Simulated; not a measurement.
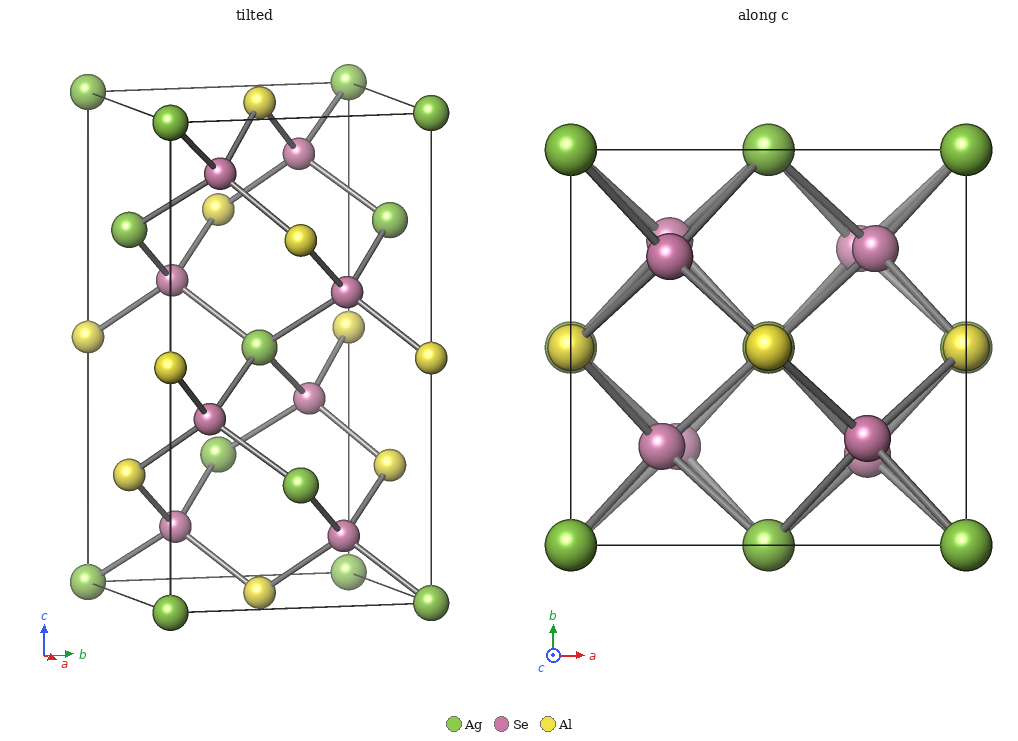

Ball-and-stick drawing of the structure, looking slightly off an axis and along the c axis. The edges of the conventional unit cell are marked. Cell: a = 5.90 Å, b = 5.90 Å, c = 10.65 Å, α = 90.00°, β = 90.00°, γ = 90.00°.

The geometry is that of a structure as deposited in the Crystallography Open Database, scaled to 97.4 % of the listed volume, without relaxation. It was run through an electronic-structure code as a DFT input.

Q: In words:

A: Its composition is AlAgSe2. The lattice is body-centred tetragonal and the space group I-42d (No. 122). It adopts the structure known as chalcopyrite. With Z = 4, the cell contains 4 Al, 4 Ag, 8 Se. The coordination shell of Ag holds four Se in a distorted tetrahedral arrangement at about 2.5 Å. Se sits among two Ag and two Al in a distorted tetrahedral arrangement (about 2.5 Å to Ag, 2.4 Å to Al). Each Al has four Se in a tetrahedral arrangement at about 2.4 Å. The bonds build a three-dimensional framework.

Theory: DFT, PAW plane waves, r2SCAN. Numerical settings: plane waves to 500 eV, k-points about 0.24 Å⁻¹ apart, Fermi-Dirac smearing of 0.032 eV, no spin polarisation.

Q: Is it conducting or gapped at this level?

A: A semiconductor at this level, with a gap of 1.68 eV on the k-mesh.

Q: State the Bader charges by element.

A: Al +2.21 e; Ag +0.32 e; Se -1.27 e.

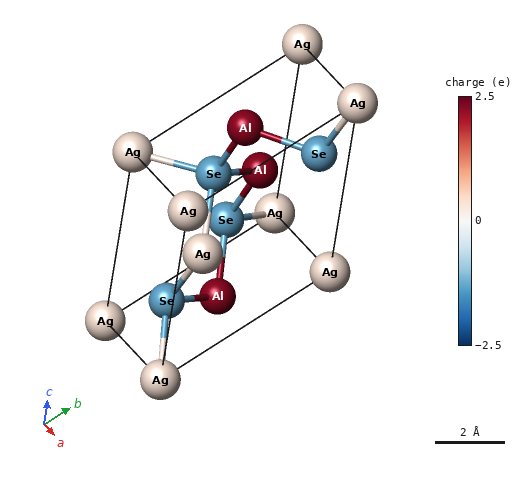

The atoms coloured by those charges. The run's cell of 8 atoms is drawn, so axes and origin can differ from the first picture.

Q: Does the calculation find this structure at rest?

A: No. The largest force is 0.93 eV/Å, on Se. The pressure is 3.5 GPa, so the cell would expand.

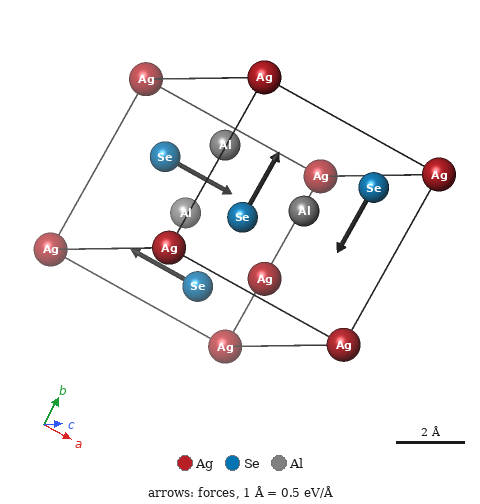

The forces as arrows. The run's cell of 8 atoms is drawn, so axes and origin can differ from the first picture.

The run behind this (8 atoms in its input) needed 3.4 min of wall time on one thread (processor not recorded). The program was a development build.
